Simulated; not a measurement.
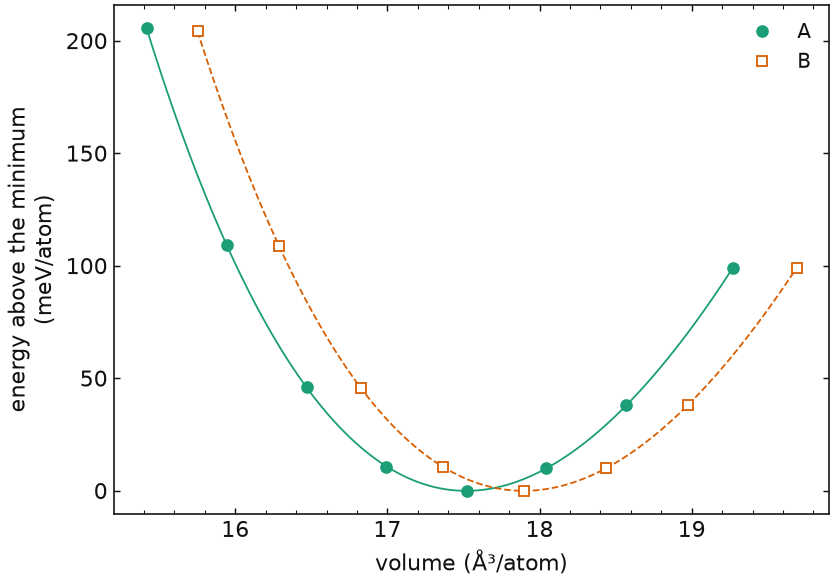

The figure compares two calculations of the energy above the minimum against volume, each curve from its own zero. The first is for HfMo₂, space group Fd-3m (No. 227).

The cell holds 6 atoms.

Calculation: third-order Birch-Murnaghan fit to density functional energies at scaled volumes of the given relaxed cell, shape and atoms relaxed at each volume (as far as symmetry leaves them free); energies count from the fitted minimum; plane waves with PAW datasets, Γ-centred k mesh. Level: r2SCAN, no spin polarisation.

wave cutoff 500 eV; k mesh 8×8×8; occupations Gaussian; smearing width 0.1 eV.

In the second, the level changes from r2SCAN to PBEsol. The second calculation uses wave cutoff 420.0 eV.

Which of A and B is the second calculation, and what did the change do?

A. The equilibrium volume falls from 17.90 to 17.52 Å³/atom (−2.1 %) and the bulk modulus rises from 207 to 212 GPa (+2.4 %).

V0 and the bulk modulus come from third-order Birch–Murnaghan fits.

Timing: 16 of the runs behind this (inputs of 6 atoms) needed 9.3 s to 2.1 min of wall time each (median 27 s), on one thread of Arm Neoverse V1 or Arm Neoverse V2. The hosts were shared with other jobs. The program was a development build.
